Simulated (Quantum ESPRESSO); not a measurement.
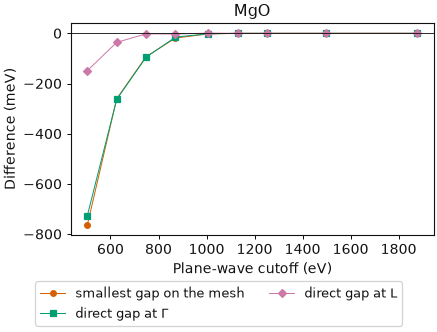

Gaps of MgO, space group Pm, 2 atoms in the cell, atoms moved at random, drawn with an rms of 0.05 Å (a = 2.94 Å, b = 2.94 Å, c = 2.68 Å, α = 90.00°, β = 90.00°, γ = 120.00°) as the plane-wave cutoff is raised, all else fixed but the density cutoff, which follows it. The plot shows differences from the last run. In reduced coordinates of the cell that was run, L is (0.5, 0, 0.5). The cell is at −9 GPa in LDA. Method: LDA, PseudoDojo 0.4.1 SR LDA stringent, no spin polarisation, no spin-orbit coupling, 8×8×8 k mesh, cold smearing of 0.1 eV (Quantum ESPRESSO).

> How well are these gaps converged with the plane-wave cutoff?

The smallest gap on the mesh starts −764 meV from the last run and stays within 10 meV of it from 1007 eV on. The direct gap at Γ starts −727 meV from the last run and stays within 10 meV of it from 1007 eV on. The direct gap at L starts −149 meV from the last run and stays within 10 meV of it from 748.3 eV on.

```csv
plane-wave cutoff,smallest gap on the mesh (eV),direct gap at Γ (eV),direct gap at L (eV)
503.4 eV,2.204,2.644,6.326
625.9 eV,2.708,3.108,6.439
748.3 eV,2.875,3.276,6.473
870.8 eV,2.949,3.356,6.472
1007 eV,2.966,3.369,6.476
1129 eV,2.968,3.371,6.475
1252 eV,2.968,3.371,6.475
1497 eV,2.968,3.371,6.475
1878 eV,2.968,3.371,6.475
```

LDA, GGA and most meta-GGA functionals understate gaps. The cell comes from a database of computed structures, and whether it is the stable form of this composition wasn't checked.

Time and hardware: 9 timed runs behind this (LDA single point; inputs of 2 atoms) needed 20 s to 2.8 min of wall time each (median 47 s), on one thread of Arm Neoverse V1. Launch command: `OMP_NUM_THREADS=1 pw.x -in pw.in > pw.out`. The hosts were shared with other jobs. The version of Quantum ESPRESSO was 7.5.
